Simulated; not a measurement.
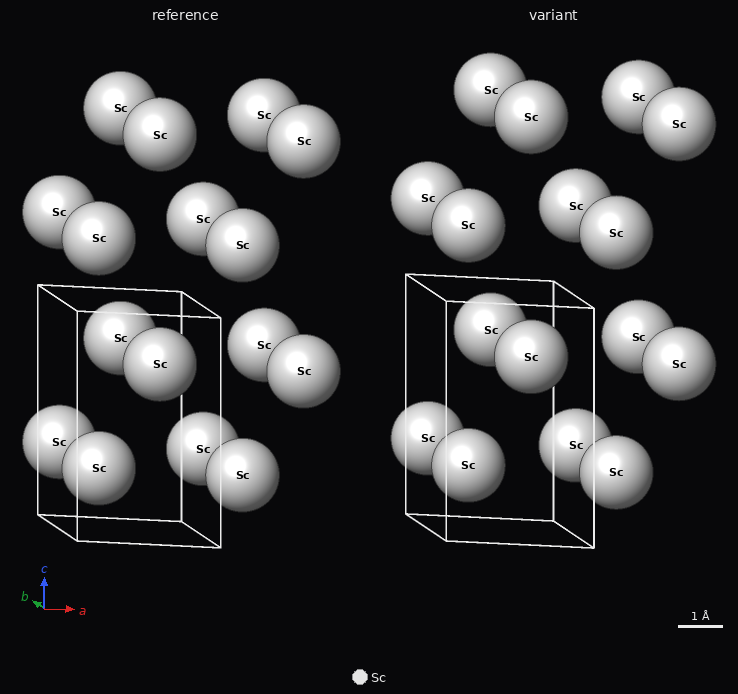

Left: a symmetric starting cell of Sc (made from another compound by putting Sc in place of Y). Right: the same structure after one change, at the same scale. Style: spheres-only. Shown: the cell of the calculation, repeated 2 × 2 × 2 with one cell outlined, slightly off an axis.

The calculation used DFT PBE, scalar-relativistic, plane waves, PAW. Settings: plane-wave cutoff 420 eV; k-point mesh 15 × 15 × 8; occupations gaussian; smearing width 0.1 eV; no spin polarisation.

> What distinguishes the right structure from the left one?

The cell is strained by +4.3 % along c and +2.8 % across it (volume +10.4 %), the atoms keeping their fractional coordinates. No relaxation follows. The starting cell wasn't computed here and needn't be at equilibrium, so the pressure needn't be due to the change alone.

> And its effect?

The pressure is −7.7 GPa (not all of it need come from the change, since the unchanged cell can be under pressure at this level too). The principal stresses (compression positive) are −8.3 GPa along c and −7.4 GPa across it. All forces vanish by symmetry. Among the bonded contacts that change: Sc–Sc 3.339 → 3.467 Å, Sc–Sc 3.421 → 3.518 Å. The space group stays P6_3/mmc (No. 194).

Run time: the PBE single point behind this (2 atoms in its input) took 10 s (wall time) on one thread (processor not recorded). Command: `dft run input.yaml --threads 1 --pin off --max-ram 1331MiB --backend cpu --events-out ev --progress --plain --runs-dir out`. The program was a development build.
